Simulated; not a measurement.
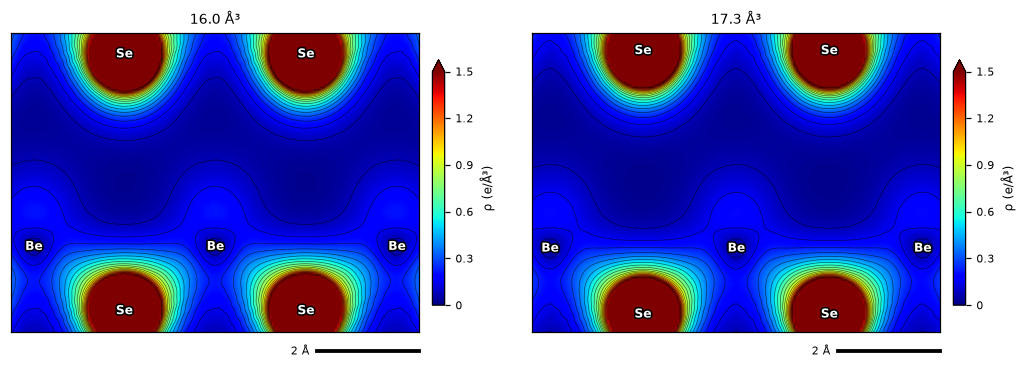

BeSe. The valence pseudo-density of cells scaled evenly to different volumes (given per atom above each panel), on the (11̄0) plane of each (indices in the axes of the cell below), at one length scale and on one colour scale.

All numbers below come from an electronic-structure code, Kohn-Sham DFT of a periodic cell, HSE06, built-in PAW.

Core electrons are frozen (PAW), and the valence fields are smoothed inside the atomic spheres.

The largest cell:

```xyz
2
Lattice="0.0000 2.5847 2.5847 2.5847 0.0000 2.5847 2.5847 2.5847 0.0000" Properties=species:S:1:pos:R:3 pbc="T T T"
Se    3.8771    3.8771    3.8771
Be    0.0000    0.0000    0.0000
```

| volume (Å³/atom) | Be–Se contact in the plane (Å) | ρ at its midpoint (e/Å³) | pressure (GPa) | gap on the mesh (eV) | 
| --- | --- | --- | --- | --- |
| 15.96 | 2.181 | 0.648 | 6.0 | 3.31 | 
| 16.29 | 2.195 | ? | ? | ? | 
| 17.27 | 2.238 | 0.596 | −1.0 | 3.50 | 

Estimate the missing row, and compare with the calculation.

Answer. Over the known rows ln ρ falls by 1.47 per Å of Be–Se distance (the line through the two), which gives 0.635 e/Å³ at 2.195 Å; the calculation gives 0.634 e/Å³. For the pressure, a straight line in volume between the neighbouring rows gives 4.2 GPa; the calculation gives 4.0. For the gap on the mesh, a straight line in volume between the neighbouring rows gives 3.36 eV; the calculation gives 3.36.

Wall times with 2 atoms in the input: HSE06 single point (2 runs), 13 to 16 s each; HSE06 band structure, 39 s. They ran on one NVIDIA H100 GPU, with 2 threads of AMD EPYC 7R13 (Zen 3). The times give a sense of scale, and aren't a controlled comparison. The hosts were shared, and the program was a development build.
